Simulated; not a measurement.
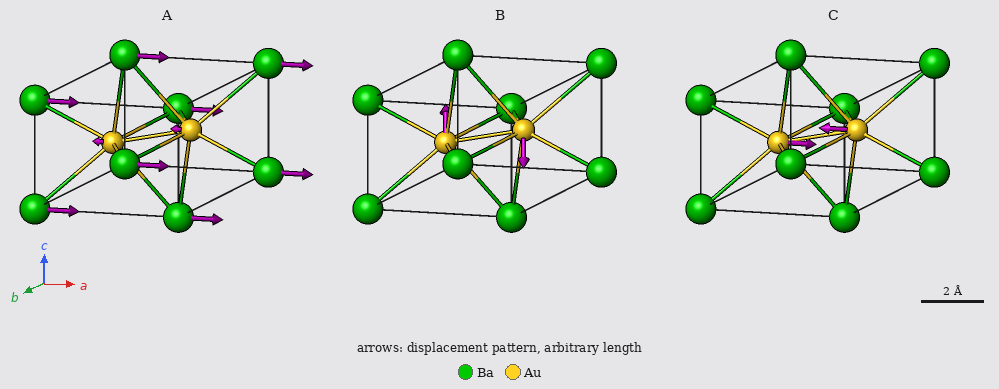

Modes of crystalline BaAu2 relaxed at 3 GPa, space group P6/mmm (No. 191), at the zone centre (one member of each degenerate set). The purple arrows are the displacements of the atoms (eigenvector over the root of the mass), of arbitrary overall length and sign. The picture is a ball-and-stick view of the cell of the calculation, seen from a free direction.

These are results of DFT LDA, scalar-relativistic, plane waves, PAW, not measurements.

The frequencies depend somewhat on the k-mesh and the smearing.

### Give the symmetry species and the selection rules of each.

A is E₁u, infrared-active by symmetry (99 cm⁻¹). B is B₁g, silent by symmetry (neither infrared- nor Raman-active) (53 cm⁻¹). C is E₂g, Raman-active by symmetry (126 cm⁻¹). The crystal has a centre of inversion, so no mode is both. In a metal the free carriers screen the infrared response.

Timing: the LDA phonon run behind this took 3.5 min (wall time) on one thread of Arm Neoverse V2, with a peak memory of 1.7 GiB. The host was shared with other jobs. The program was a development build.
